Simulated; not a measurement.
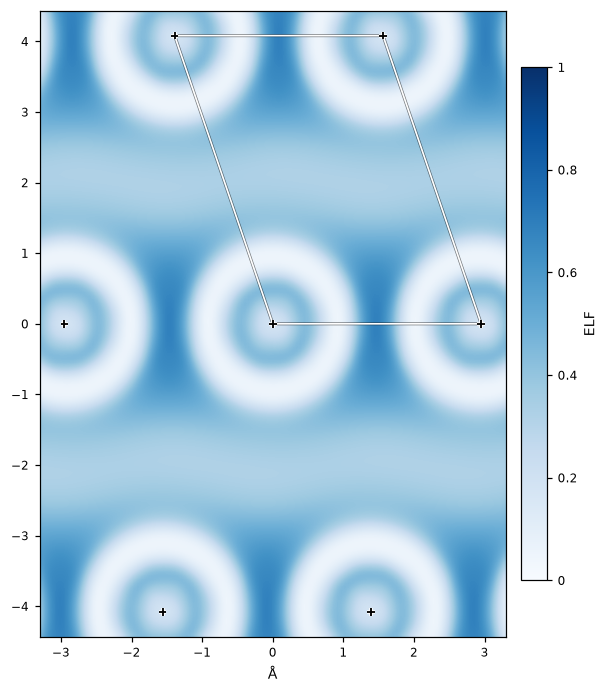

The ELF on a plane through atoms (crosses mark nuclei in the plane).

Method: Kohn-Sham DFT of a periodic cell, PBE, built-in PAW.

Candidates:
A. Mg, a = 2.95 Å, b = 3.07 Å, c = 3.08 Å, α = 89.09°, β = 61.67°, γ = 88.67°. Space group P-1; a structure from a database of computed crystals, not necessarily the ambient phase; changed on purpose from its base cell (cell strained at random at fixed volume).
B. EuSe, a = 3.78 Å, b = 3.78 Å, c = 3.78 Å, α = 90.00°, β = 90.00°, γ = 90.00°. Space group Pm-3m; a cell that goes back to a database of computed crystals (as listed there, or changed since), not necessarily the ambient phase; no Hubbard U on the f states and no spin–orbit coupling; spin-polarised.
C. LaAs, a = 3.90 Å, b = 3.90 Å, c = 3.39 Å, α = 90.00°, β = 90.00°, γ = 90.00°. Space group P4/mmm; a cell that goes back to a database of computed crystals (as listed there, or changed since), not necessarily the ambient phase.

Question: Which candidate gave the map?

Answer: Candidate A: Mg on the (011) plane of the conventional cell, which holds Mg. Mg–Mg (2.95 Å): the ELF peaks at about 0.70 between the atoms.

Timing: 3 timed runs behind this (PBE single point) needed 1.8 to 3.6 s of wall time each, on 2 threads of Arm Neoverse V2. Launch command: `dft run input.yaml --threads 2 --pin off --max-ram 5120MiB --backend cpu --events-out ev --progress --plain --runs-dir out`. The hosts were shared, so the times are rough. The program was a development build.
